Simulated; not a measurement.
Structure data:

```xyz
6
Lattice="4.2899 0.0000 0.0000 -2.1450 3.7152 0.0000 0.0000 0.0000 12.6097" Properties=species:S:1:pos:R:3 pbc="T T T"
Hg    0.0000    0.0000    0.0000
Te    0.0000    0.0000    3.1524
Hg    2.1450    1.2384    4.2032
Te    2.1450    1.2384    7.3557
Hg    0.0000    2.4768    8.4065
Te    0.0000    2.4768   11.5589
```

> What does this file describe?

Its composition is HgTe. Its lattice is rhombohedral (trigonal R), its space group R3m (No. 160). With Z = 3, the cell contains 3 Hg, 3 Te. The polyhedra are HgTe4 tetrahedra; they share corners. Hg is linked to four Te in a distorted tetrahedral arrangement at 2.69 to 3.15 Å. The neighbours of Te are four Hg in a distorted tetrahedral arrangement at 2.69 to 3.15 Å. The bonds build a three-dimensional framework.

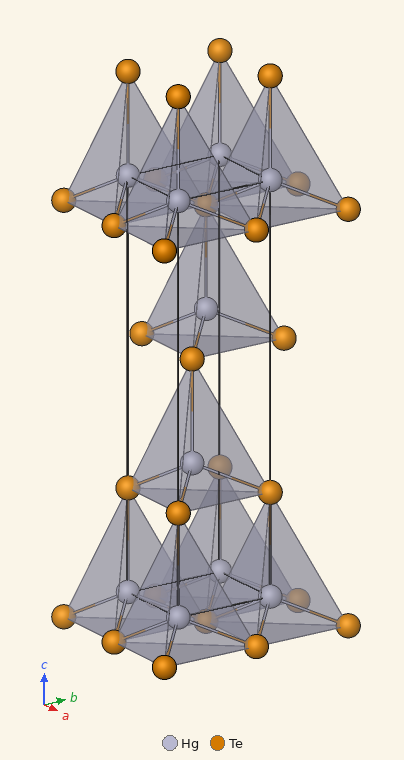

An orthographic polyhedral view of the structure, slightly off an axis. Atoms at the boundary of the conventional unit cell (the box) are drawn once for each face, edge or corner they touch. Some atoms of the next cells are drawn as well.

The starting point was a structure as deposited in the Crystallography Open Database. The cell was then strained or its atoms displaced on purpose. It was run through an electronic-structure code as a DFT input.

Timing: the PBEsol single point behind this (2 atoms in its input) needed 40 s (wall time) on one thread of Intel Xeon at 2.7 GHz, with a peak memory of 0.68 GiB. Command: `dft run input.yaml --threads 1 --pin off --max-ram 2560MiB --backend cpu --events-out ev --progress --plain --runs-dir out`. The host was shared, and the program was a development build.
